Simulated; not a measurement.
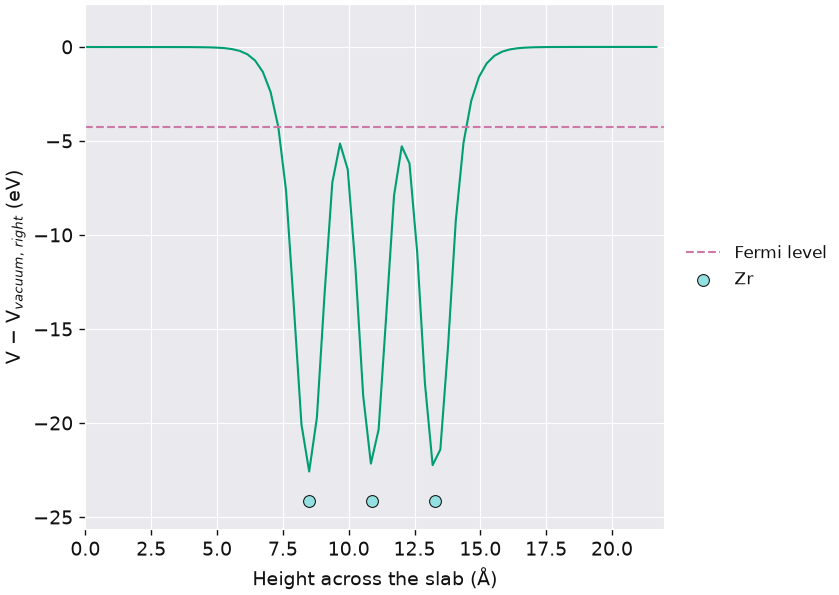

Plane-averaged electrostatic potential energy of an electron across the slab; circles at the bottom mark the heights of the atoms (positions after relaxation).

Structure: a (110) slab cut from Zr (Im-3m), 3 atoms in the cell; a = 3.05 Å, b = 3.05 Å, c = 21.98 Å, α = 90.00°, β = 90.00°, γ = 109.47°.

DFT PBEsol, scalar-relativistic, plane waves, PAW, no spin polarisation, 10×10×1 k mesh, 420 eV cutoff, Gaussian smearing of 0.1 eV.

> What is the work function?

The work function is 4.24 eV on the top face and 4.23 eV on the bottom face. The two vacuum levels nearly agree, so the slab has next to no dipole along its normal.

> How thick are slab and vacuum?

The outermost atoms are 4.8 Å apart, which leaves 17.2 Å of vacuum in a cell 22.0 Å high.

The PBEsol relaxation behind this (3 atoms in its input) took 33 s of wall time on one thread (processor not recorded). The program was a development build.
